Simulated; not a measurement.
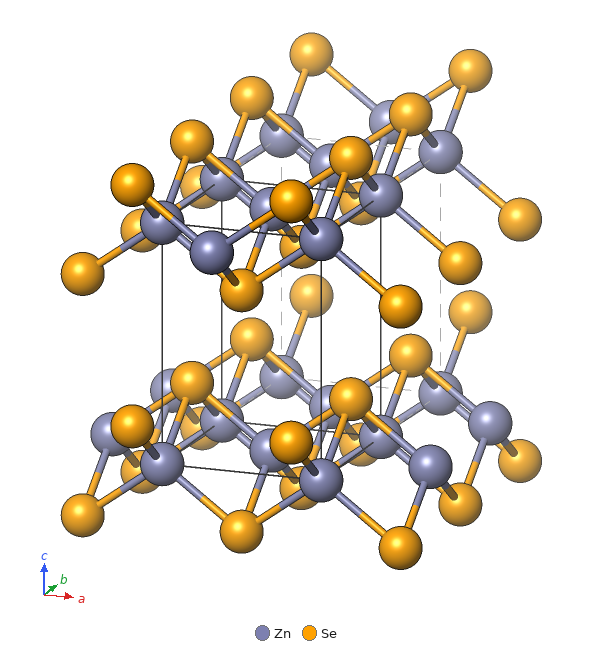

The figure gives a ball-and-stick picture of the atoms, viewed slightly off an axis. Shown are 1×2×1 repeats of the conventional unit cell, one of them outlined in solid lines. The bonded neighbours beyond the faces are included. Cell: a = 4.108 Å, b = 4.108 Å, c = 6.070 Å, α = 90.00°, β = 90.00°, γ = 90.00°.

- The solid is ZnSe.
- The lattice is primitive tetragonal and the space group P4/nmm (No. 129).
- There are 4 atoms in the cell: 2 Zn, 2 Se.
- The coordination shell of Zn holds four Se in a tetrahedral arrangement at about 2.5 Å. The Se atoms are each bonded to four Zn at about 2.5 Å.
- The contacts within bonding distance build ZnSe layers parallel to (001).

Provenance: a structure listed in the Materials Project. Earlier steps of the study may have refined or changed the cell and positions. A calculation with the program used it as input.

The PBEsol single point behind this (4 atoms in its input) took 15 s on one thread (processor not recorded). The program was a development build.
